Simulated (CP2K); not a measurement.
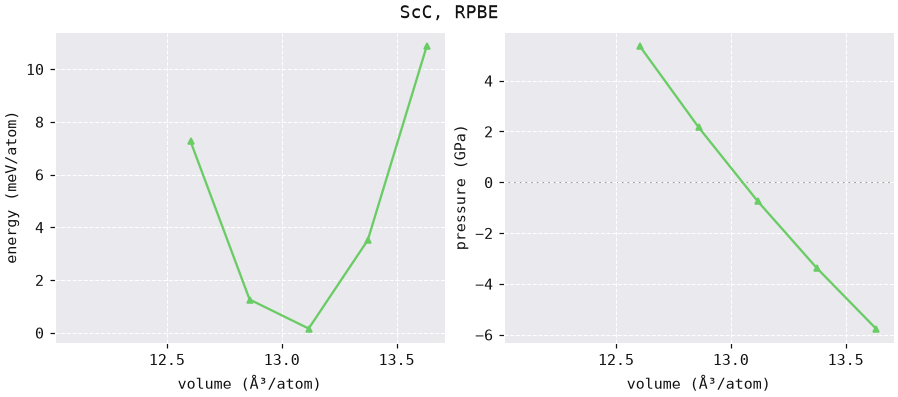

The figure shows the energy and pressure against volume for ScC, space group Fm-3m (No. 225).

Cell as given: a = 3.313 Å, b = 3.313 Å, c = 3.313 Å, α = 60.00°, β = 60.00°, γ = 60.00°; 2 atoms.

How it was computed, with CP2K 2026.2: DFT in Gaussian orbitals with a plane-wave density, no spin polarisation; energies at scaled volumes of the given cell, shape and fractions fixed, counted from the fit's minimum, third-order Birch-Murnaghan fit. Level: RPBE.

```json
{"setting": "k mesh", "value": "10×10×10"}
{"setting": "occupations", "value": "Fermi–Dirac"}
{"setting": "smearing width", "value": "0.1 eV"}
{"setting": "potentials", "value": "GTH PBE with UZH TZVP basis"}
{"setting": "density cutoff", "value": "6123 eV"}
{"setting": "program settings", "value": "ngrids 4, basis sets Sc TZVP-MOLOPT-PBE-GTH-q11, basis sets C TZVP-MOLOPT-PBE-GTH-q4, cutoff ry 450 Ry, rel cutoff ry 60 Ry"}
```

The points at volume 12.09 Å³/atom and 12.35 Å³/atom are left out of the plot. What values does the calculation give there?

```csv
volume (Å³/atom),energy (meV/atom),pressure (GPa)
12.09,36.09,12.84
12.35,18.68,8.92
```

The RPBE equation of state behind this (2 atoms in its input) took 12 min on one thread of Arm Neoverse V2. The host was shared with other jobs.
